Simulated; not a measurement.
A point defect in LiNbO3. A set of calculations on one system.

Supercell: a = 7.69 Å, b = 7.69 Å, c = 7.69 Å, α = 85.35°, β = 85.35°, γ = 85.35°.

Computed with DFT PBE, scalar-relativistic, plane waves, PAW.

Core electrons are frozen (PAW), so the maps are meaningful between the atoms, not at the nuclei.

### 1. The defect

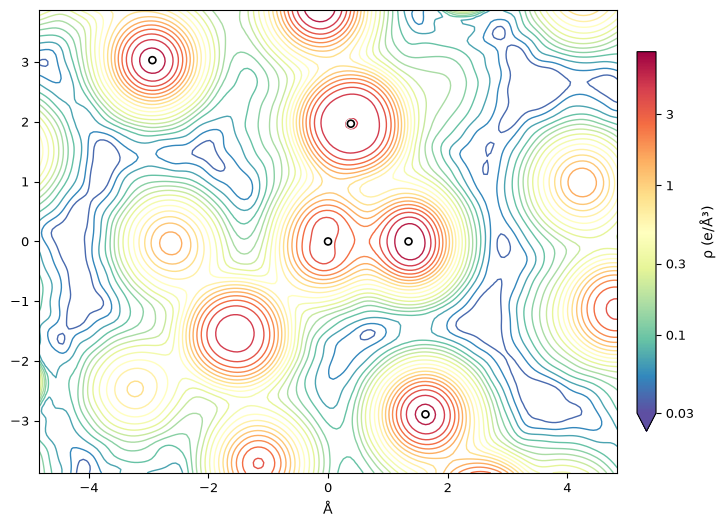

A point defect in LiNbO3, in a 40-site supercell (relaxed): valence pseudo-density, on a plane through the defect site (centre) and two of its neighbours; periodic copies of the defect may show near the edges. Circles mark nuclei.

Host space group R-3; k mesh 3×3×3, Gaussian smearing of 0.05 eV; spin-polarised. The whole host distorts in the relaxation (its database cell isn't a minimum at this level), so more than the defect changes. Periodic copies of the defect are only 7.7 Å apart, so its states may overlap. The defect started at one place with small seeded moments; other sites and spin states weren't tried.

Which defect is it: a lithium vacancy, interstitial N or a niobium vacancy?

Answer. Interstitial N: the cell holds an extra atom off the host sites. Counted by group (filled d shells left out), the cell holds 5 valence electrons more than the perfect one.

### 2. Spin

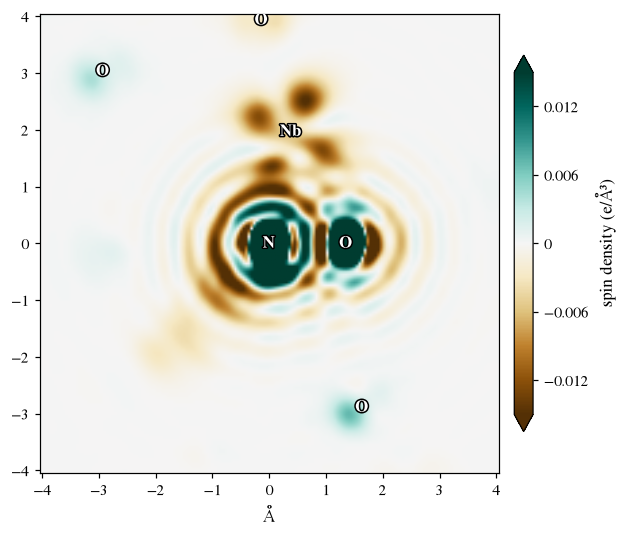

Interstitial N in LiNbO3 (40-site supercell, relaxed). Spin density (up less down): a map on a plane through the defect site (centre) and two of its neighbours; periodic copies of the defect may show near the edges.

What does the spin density show?

Answer. The supercell carries 1.0 μB.
- The unpaired spin is localised: about 95 % of it stands above the even share that like atoms far from the site hold, and about 85 % lies on the two atoms within 1.6 Å of the site, out of 41. The largest shares are on the N atom at the site (60 %) and one O atom 1.3 Å from the site (25 %).
- Shares are sums over atomic cells sized by the Bader volumes, so neighbours' cells catch the tails of the central atom's orbitals, and their own moments can be near zero or opposite.

### 3. States near the Fermi level

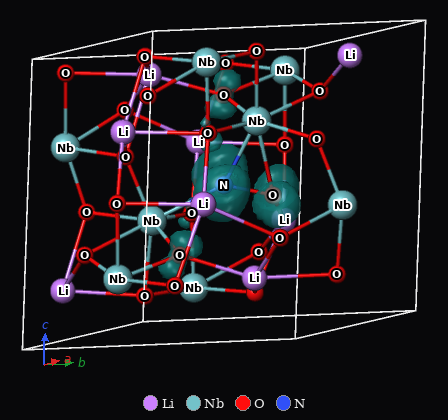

Interstitial N in LiNbO3 (40-site supercell, relaxed). Density of the Kohn–Sham states between −0.70 and −0.60 eV from the Fermi level (set midway between the highest filled and lowest empty level), scaled to one electron: teal surface at 0.03 1/Å³, in the supercell (defect at the centre) seen at an oblique angle.

Describe this state.

Answer. The state is localised: about 90 % of it stands above the even share that like atoms far from the site hold, and about 70 % lies on the two atoms within 1.6 Å of the site, out of 41. The largest shares are on the N atom at the site (45 %), one O atom 1.3 Å from the site (25 %), one O atom 2.4 Å from the site (under 10 %) and one O atom 2.6 Å from the site (under 10 %). Shares are sums over atomic cells sized by the Bader volumes. Projected on a minimal set of atomic orbitals, a measure other than the cells, its character is N 2p (50 %) and O 2p (45 %). The window holds 1 spin-orbital, filled, all of one spin. The perfect supercell's gap on this k mesh is 3.8 eV (semilocal functionals narrow gaps, and a coarse mesh can miss the band edges).

### 4. Another window

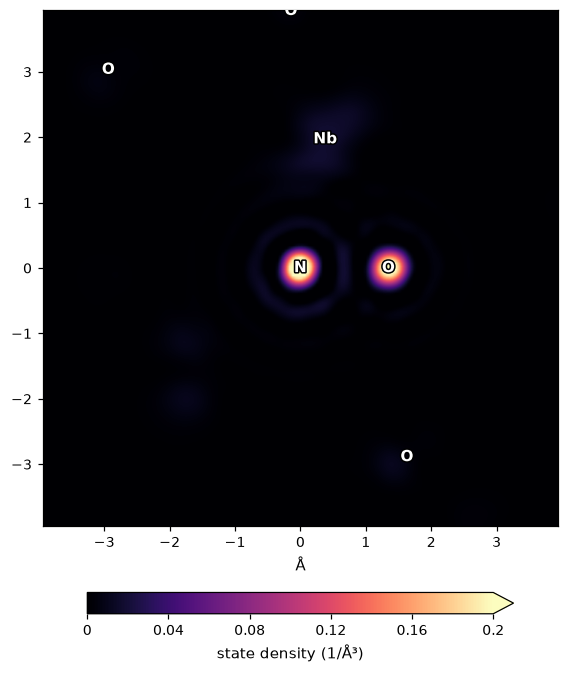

Interstitial N in LiNbO3 (40-site supercell, relaxed). Density of the Kohn–Sham states between +0.60 and +0.73 eV from the Fermi level (set midway between the highest filled and lowest empty level), scaled to one electron: a map on a plane through the defect site (centre) and two of its neighbours; periodic copies of the defect may show near the edges.

Is this a localised defect state, and where does it sit?

Answer. The state is localised: about 85 % of it stands above the even share that like atoms far from the site hold, and about 60 % lies on the two atoms within 1.6 Å of the site, out of 41. The largest shares are on the N atom at the site (40 %), one O atom 1.3 Å from the site (20 %), one Nb atom 2.0 Å from the site (under 10 %) and one O atom 2.6 Å from the site (under 10 %).
Shares are sums over atomic cells sized by the Bader volumes.
Projected on a minimal set of atomic orbitals, a measure other than the cells, its character is N 2p (45 %), O 2p (35 %) and Nb 4d (15 %).
The window holds 1 spin-orbital, empty, all of one spin.
The perfect supercell's gap on this k mesh is 3.8 eV (semilocal functionals narrow gaps, and a coarse mesh can miss the band edges).

### 5. Changing the charge

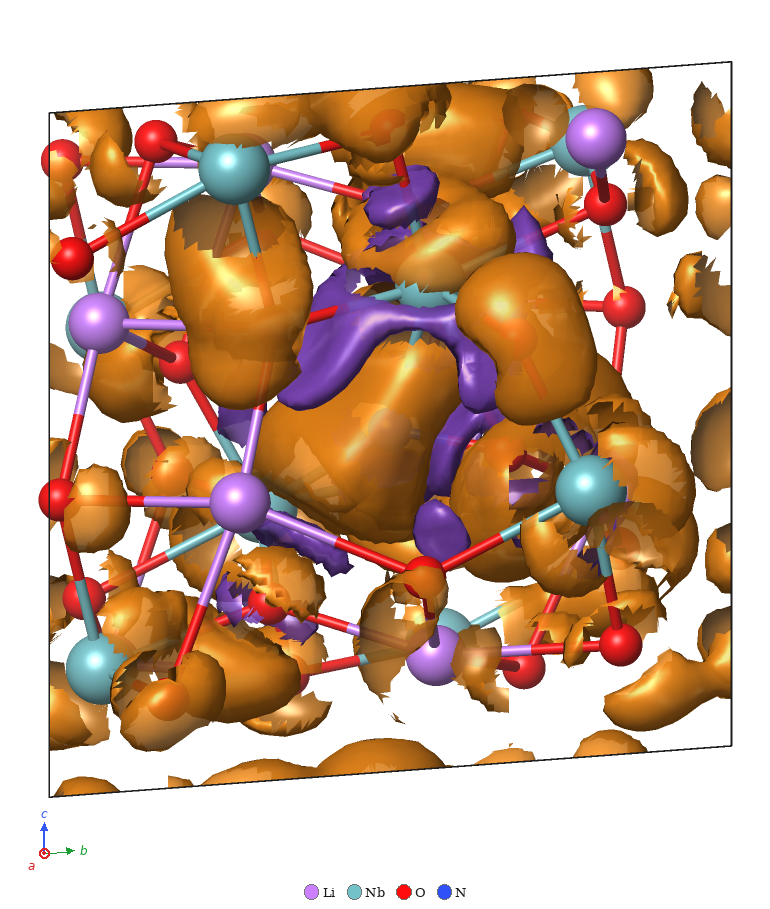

*Interstitial N in LiNbO3 (40-site supercell, charge −1 at the neutral defect's positions). Change of density from the neutral defect, for each electron added, positive where density is gained: orange surfaces at +0.004 and purple ones at −0.004 1/Å³, in the supercell (defect at the centre) seen along the a axis (the regions close to the nuclei are left out). Cores are masked to 0.8 Å (Li), 1.0 Å (Nb), 0.6 Å (O) and 0.6 Å (N).*

Host space group R-3; k mesh 3×3×3, Gaussian smearing of 0.05 eV; spin-polarised; the charge is compensated by a uniform background, with no correction for the cell's size. The whole host distorts in the relaxation (its database cell isn't a minimum at this level), so more than the defect changes. The N atom has relaxed 0.6 Å away from where it was put; distances are from its end position. Periodic copies of the defect are only 7.7 Å apart, so its states may overlap. The defect started at one place with small seeded moments; other sites and spin states weren't tried.

Where does the charge come from or go?

Answer. The map is the change of the whole density, so it holds the host's screening as well as the carrier: about 25 % of it stands above the even share that like atoms far from the site hold, and about 20 % lies on the two atoms within 1.6 Å of the site, out of 41. The largest shares are on the N atom at the site (15 %) and one O atom 1.3 Å from the site (10 %).
- Shares are sums over atomic cells sized by the Bader volumes.
- The moment goes from 1.0 to 0.0 μB.
- The moment changes by about one μB, so the electron added is of one spin; this alone doesn't say whether it belongs to the defect or to a host band.

Run times: 8.6 min (neutral defect), 14 s (perfect supercell), 6.5 min (state densities) and 9.5 min (charged defect), on 4 threads of Arm Neoverse N1, with other jobs on the host.
